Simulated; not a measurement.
Consider Al$_{2}$Cu.

Input file:

```
crystal:
  lattice:
    - [4.1098657896, 0.0106939797, 0.0264237633]
    - [0.0106939797, 4.1728193489, -0.0153633116]
    - [0.0184300944, -0.0107156305, 2.8455275615]
  atoms:
    - { symbol: Al, position: [0.5003175165, -0.0048736671, 0.5037596497] }
    - { symbol: Al, position: [0.0010296529, 0.4997591673, 0.496826893] }
    - { symbol: Cu, position: [-0.0013471694, 0.0051144998, -0.0005865427] }
basis:
  ecutwfc: 500
kpoints:
  mp_grid: { grid: [8, 8, 12] }
hamiltonian:
  xc: r2scan
scf:
  occupations: { method: gaussian, width: 0.15 }
output:
  forces: true
  stress: true
  eigenvalues: true
  write_density: true
  write_potential: true
  elf: true
  volumetric_format: npy
relax:
  adjacent_minimum: "off"
  f_tol: 0.01
  max_steps: 80
  cell: { stress_tol: 0.1 }
```

Launched as:

```sh
dft run input.yaml --threads 2 --pin off --max-ram 5120MiB --backend cpu --events-out ev --progress --plain --runs-dir out
```

Below, planes, directions and counts refer to the conventional cell (a = 4.10 Å, b = 4.10 Å, c = 2.84 Å, α = 90.00°, β = 90.00°, γ = 90.00°).

The fields are those of the run's last geometry, not of the input's.

Space group P4/mmm; a structure from a database of computed crystals, not necessarily the ambient phase; changed on purpose from its base cell (all atoms moved at random, sigma 0.02 A a component, cell strained at random, sigma 0.01; relaxed back); computed without spin polarisation.

All numbers below come from DFT r2SCAN, scalar-relativistic, plane waves, PAW.

### Predict the valence pseudo-density and electron localisation function between the atoms.

Al–Cu (2.49 Å): the density is about 0.31 e/Å³ at the midpoint; the ELF peaks at about 0.60 between the atoms.
Al–Al (2.84 Å): the density is about 0.21 e/Å³ at the midpoint; the ELF peaks at about 0.65 between the atoms.
Cu–Cu (2.84 Å): ρ at the midpoint is about 0.22 e/Å³; the ELF is about 0.25 at the midpoint; no localised pair shows between them.

### Does the calculation make it a metal, or give it a gap?

It has no gap at the Fermi level at this level of theory.

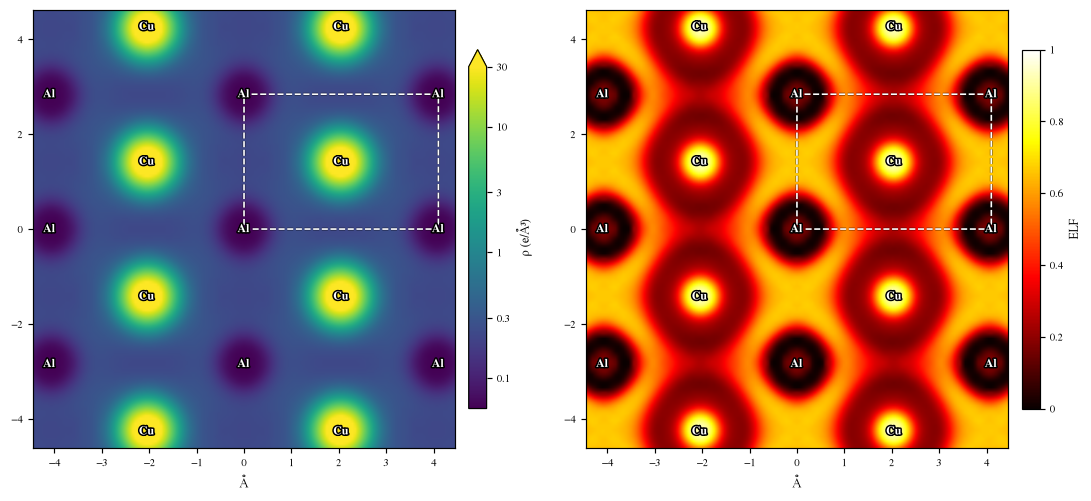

Computed valence pseudo-density and electron localisation function on the (100) plane of the conventional cell, in this order. 

In a PAW calculation such maps are meaningful between the atoms, not at the nuclei.

Run time: the r2SCAN cell relaxation behind this (3 atoms in its input) took 85 s (wall time) on 2 threads of Intel Xeon 6975P-C (Granite Rapids), with a peak memory of 0.87 GiB. The host was shared with other jobs. The program was a development build.
